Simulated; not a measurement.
WSe2

```
W Se
1.0
     3.20390    0.00000    0.00000
    -1.60195    2.77466    0.00000
     0.00000    0.00000    7.18427
W Se
1 2
Direct
  0.00000 0.00000 0.00000
  0.33333 0.66667 0.23665
  0.33333 0.66667 0.76335
```

Space group P-6m2; a cell that goes back to a database of computed crystals (as listed there, or changed since), not necessarily the ambient phase; started from the database structure prototype, which need not be the ambient phase; changed on purpose from its base cell (biaxial xy strain -2.8%); computed pressure about 4 GPa in this cell.

Theory: DFT, HSE06, plane waves, PAW.

Core electrons are frozen (PAW), and the valence fields are smoothed inside the atomic spheres.

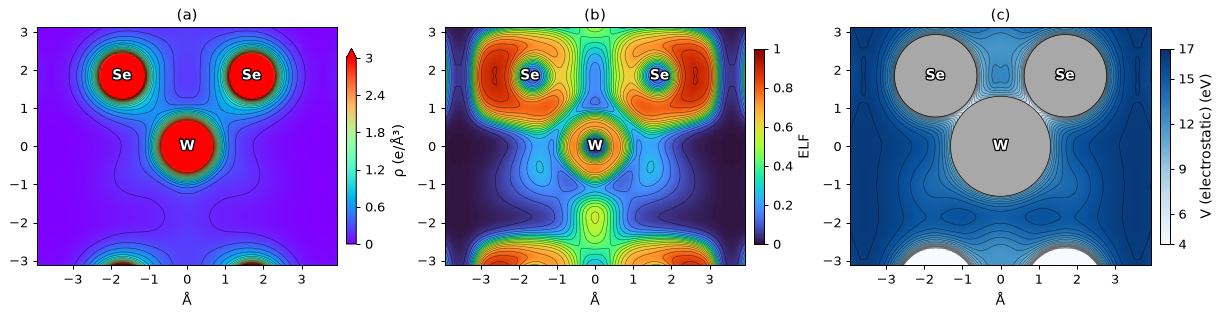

Figure 1. (a) valence pseudo-density; (b) ELF; (c) electrostatic potential energy of an electron on the (110) plane of the conventional cell. Grey discs cover the atomic cores in the potential map.

> Read the bonding off the picture.

The section cuts through W and Se sites.
W–Se (2.51 Å): ρ is about 0.58 e/Å³ halfway; the ELF is about 0.55 at the midpoint.
Between the atoms the lowest density in this plane is 0.006 e/Å³.
The features right at W lie inside the PAW spheres, where the map follows smoothed inner orbitals and isn't to be read closely.
Outside the cores the potential energy rises away from the atoms and is highest about 2.6 Å from the nearest atoms; its zero is arbitrary.

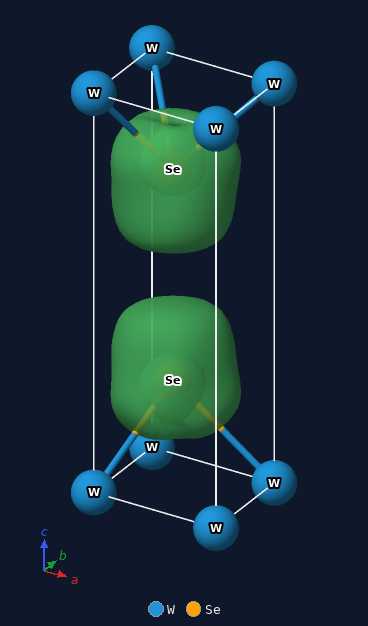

Figure 2. Isosurface of the electron localisation function at 0.65 (green), seen slightly off an axis. Core shells and regions of very low density are left out. Sticks mark near contacts.

> Where are the electrons localised?

The surface consists of two regions wrapped around Se (the valence shell of each), counted in one cell of 3 atoms. Regions shared between cells count once.

> Does the calculation make it a metal, or give it a gap?

It is gapped, with a Kohn–Sham gap of 1.7 eV at the computed k-points, an upper bound to the gap of this method.

Cost: the HSE06 single point behind this (3 atoms in its input) took 60 s of wall time on 4 threads of Arm Neoverse V1, with a peak memory of 1.7 GiB. The command was `dft run input.yaml --threads 4 --pin off --max-ram 5529MiB --backend cpu --events-out ev --progress --plain --runs-dir out`. The host was shared, and the program was a development build.
